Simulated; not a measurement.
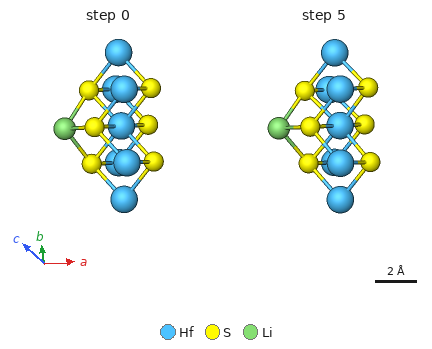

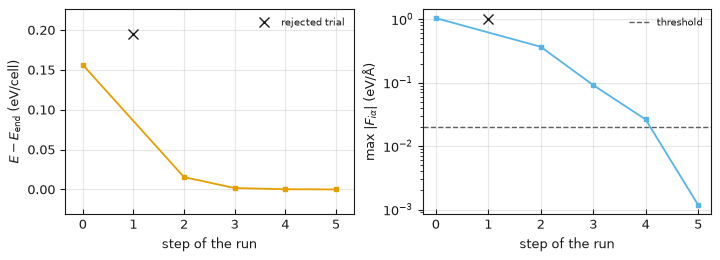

First and last geometry of a relaxation of a defect cell of composition LiHf4S8, with the history of the run. A ball-and-stick model of the atoms within 4.2 Å of the atom that moves most (axes of the conventional cell (2 times the calculation's cell)), seen from a free direction. Lengths and directions refer to the drawn axes.

Case: Li interstitial, charge +0, atoms relaxed.

Method: DFT PBE+D3(BJ), scalar-relativistic, plane waves, PAW.

The input:
```yaml
crystal:
  lattice:
    - [-1.8029314162, 3.1227688154, -5.7703876601]
    - [-1.8029314162, 3.1227688154, 5.7703876601]
    - [7.2117256647, 0.0, 0.0]
  atoms:
    - { symbol: Hf, position: [0.0, 0.0, 0.0] }
    - { symbol: Hf, position: [0.5, 0.5, 0.0] }
    - { symbol: Hf, position: [0.0, 0.0, 0.5] }
    - { symbol: Hf, position: [0.5, 0.5, 0.5] }
    - { symbol: S, position: [0.7928636757, 0.5404696576, 0.3333333333] }
    - { symbol: S, position: [0.2928636757, 0.0404696576, 0.3333333333] }
    - { symbol: S, position: [0.7928636757, 0.5404696576, 0.8333333333] }
    - { symbol: S, position: [0.2928636757, 0.0404696576, 0.8333333333] }
    - { symbol: S, position: [0.2071363243, 0.4595303424, 0.1666666667] }
    - { symbol: S, position: [0.7071363243, 0.9595303424, 0.1666666667] }
    - { symbol: S, position: [0.2071363243, 0.4595303424, 0.6666666667] }
    - { symbol: S, position: [0.7071363243, 0.9595303424, 0.6666666667] }
    - { symbol: Li, position: [0.7533022981, 0.2364838763, -0.0028601802], spin: 1.0 }
basis:
  ecutwfc: 420
  xc_grid: 2
kpoints:
  mp_grid: { grid: [3, 3, 3], shift: [0.0, 0.0, 0.0] }
hamiltonian:
  xc: pbe
  dispersion: d3bj
scf:
  occupations: { method: gaussian, width: 0.02 }
output:
  forces: true
  stress: false
  eigenvalues: true
  populations: true
  write_density: true
  write_potential: true
  elf: true
  volumetric_format: npy
magnetization:
  spin_polarized: true
relax:
  adjacent_minimum: "off"
  f_tol: 0.02
  max_steps: 60
```

Command:
```bash
dft run input.yaml --threads 4 --pin off --max-ram 10240MiB --backend cpu --events-out ev --progress --plain --runs-dir out
```

> Read the history and describe the run.

It converged. Hf1 moves most: 0.14 Å roughly along +a. Largest moves by element: Hf 0.14 Å, Li 0.09 Å, S 0.07 Å. The cell stays as it was. Some distances before and after: Hf1–Li13 2.788 → 3.015 Å, S12–Li13 2.456 → 2.524 Å, Hf1–S10 2.541 → 2.593 Å, Hf1–S6 2.541 → 2.510 Å. Bond angles that change, for instance: S7–Hf1–S9 180.0° → 174.1°, Hf1–S9–Li13 67.2° → 72.8°, Hf1–S10–Li13 67.8° → 72.8°. Over 4 accepted moves (5 points after the start) the energy falls by 0.156 eV per cell of the calculation. Largest force component: 1 eV/Å at the start, 0.0012 eV/Å at the end. The line search rejected the trial step at point 1 of the run, counted from 0. The program noted that the starting moments weren't kept. The run took 4.6 min on 4 threads of Arm Neoverse V1, on a shared host, peak memory 1.2 GiB.

Limits of the set-up: the periodic images lie only 6.8 Å apart, so the values are limited by the cell's size.
